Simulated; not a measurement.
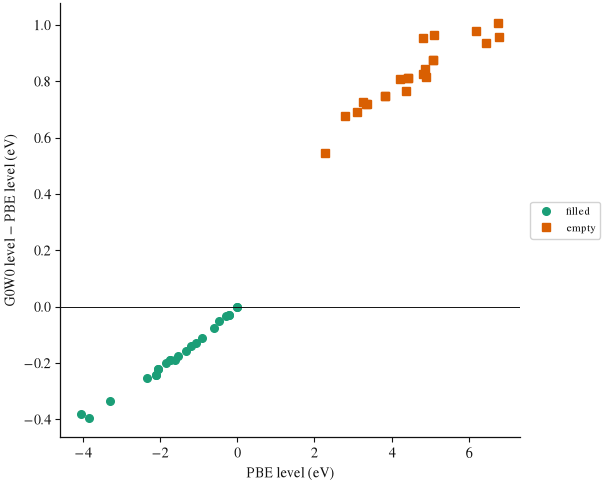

Change of each level from PBE to G0W0 against its PBE energy, both sets counted from their own valence top.

System: wurtzite SiC, space group P6_3mc, 4 atoms in the cell, relaxed with r2SCAN; a = 3.075 Å, c = 5.048 Å (hexagonal axes). Starting point: PBE, built-in PAW set, no spin polarisation, no spin-orbit coupling, 6×6×4 k mesh, 420 eV cutoff, fixed occupations. Many-body step: G0W0 with empty bands 67, screening cutoff 80 eV and frequency treatment contour deformation.

Q: What does G0W0 do to the gap?

A: Over the k points that were corrected, the smallest gap goes from 2.27 eV in PBE (Γ to K) to 2.82 eV in G0W0 (Γ to K), a change of +0.55 eV (+24 %).

Q: Is the valence band stretched or squeezed?

A: Down to 4.0 eV under the top, the filled levels drop by about 0.10 eV more for each eV of depth, so the valence band is stretched by about 10 %.

Q: What are the quasiparticle weights at the band edges?

A: The quasiparticle weight (renormalisation factor) lies between 0.77 and 0.82 for the top filled and first empty levels.

```csv
k point,PBE direct gap (eV),G0W0 direct gap (eV)
M,3.97,4.79
Γ,4.80,5.76
K,6.11,7.05
```

The k mesh is thin for GW. Bands, cutoffs and mesh are finite, so these values aren't at the basis limit.

Timing: the run behind this (4 atoms in its input) took 6 s (wall time) on 4 threads of Intel Xeon 6975P-C (Granite Rapids), with a peak memory of 0.41 GiB. Command: `dft run input.yaml --threads 4 --pin off --max-ram 5529MiB --backend cpu --events-out ev --progress --plain --runs-dir out`. The host was shared with other jobs. The program was a development build.
